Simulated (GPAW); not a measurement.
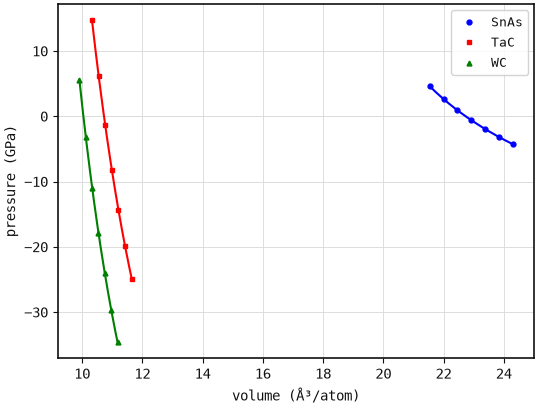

The picture above shows the pressure against volume, with one curve for each compound, for SnAs, TaC and WC (all in space group Fm-3m (No. 225)).

Method: PAW DFT in plane waves, on a grid or in atomic orbitals, no spin polarisation; energies at scaled volumes of the given cell, shape and fractions fixed, counted from the fit's minimum, third-order Birch-Murnaghan fit (GPAW 26.7.0). Level: LDA.

occupations Fermi–Dirac; smearing width 0.05 eV; potentials GPAW PAW data sets (gpaw data 1.2.1).

Settings that differ: SnAs: wave cutoff 600 eV, k mesh 7×7×7; TaC: wave cutoff 800 eV, k mesh 8×8×8; WC: wave cutoff 800 eV, k mesh 10×10×10.

The numbers behind the figure:

SnAs:
| volume (Å³/atom) | pressure (GPa) |
| --- | --- |
| 21.54 | 4.58 |
| 22.00 | 2.63 |
| 22.46 | 0.92 |
| 22.92 | −0.59 |
| 23.38 | −1.94 |
| 23.84 | −3.16 |
| 24.29 | −4.26 |

TaC:
| volume (Å³/atom) | pressure (GPa) |
| --- | --- |
| 10.33 | 14.71 |
| 10.55 | 6.24 |
| 10.77 | −1.37 |
| 10.99 | −8.21 |
| 11.21 | −14.37 |
| 11.42 | −19.90 |
| 11.64 | −24.87 |

WC:
| volume (Å³/atom) | pressure (GPa) |
| --- | --- |
| 9.91 | 5.51 |
| 10.12 | −3.16 |
| 10.33 | −10.92 |
| 10.54 | −17.87 |
| 10.75 | −24.08 |
| 10.96 | −29.64 |
| 11.17 | −34.61 |

Run times: 3 timed runs behind this (LDA equation of state; inputs of 2 atoms) took 56 s to 2.9 min of wall time each, on one thread of various Arm Neoverse and Intel Xeon processors. The hosts were shared with other jobs, which can slow a run.
